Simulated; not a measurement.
System: K₂Se, space group Fm-3m (No. 225).

The given structure:
```yaml
crystal:
  lattice:
    - [0.00000, 3.80221, 3.80221]
    - [3.80221, 0.00000, 3.80221]
    - [3.80221, 3.80221, 0.00000]
  atoms:
    - { symbol: K, position: [0.25000, 0.25000, 0.25000] }
    - { symbol: K, position: [0.75000, 0.75000, 0.75000] }
    - { symbol: Se, position: [0.00000, 0.00000, 0.00000] }
```

Computed with an electronic-structure code: Born effective charges by linear response at the zone centre, in units of the proton charge, Cartesian axes of the given cell; DFT, PBEsol, plane waves, PAW. Level: PBEsol, no spin polarisation.

- periodic directions: 3
- potentials: PAW
- wave cutoff: 420 eV
- k mesh: 6×6×6

What does the calculation give for the mean Born effective charge of each atom? The cases: K 1; K 2; Se.

The largest in size is that of Se, −1.90 e, and the charges add up to 0.00 e. The charges are isotropic.

```json
{"atom": "K 1", "mean Born effective charge (e)": "0.952"}
{"atom": "K 2", "mean Born effective charge (e)": "0.952"}
{"atom": "Se", "mean Born effective charge (e)": "-1.904"}
```

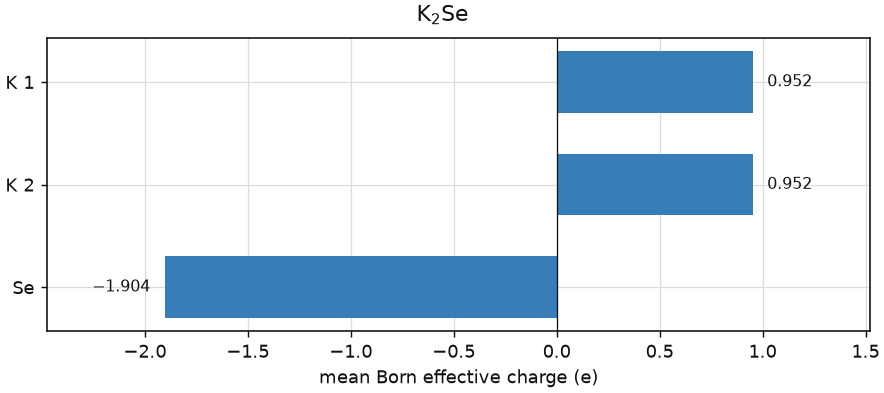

Run time: the PBEsol phonon run behind this needed 33 s of wall time on 2 threads of AMD EPYC 7R13 (Zen 3), with a peak memory of 0.91 GiB. The command was `dft run input.yaml --threads 2 --pin off --max-ram 29491MiB --backend cpu --events-out ev --progress --plain --runs-dir out`. The host was shared, and the program was a development build.
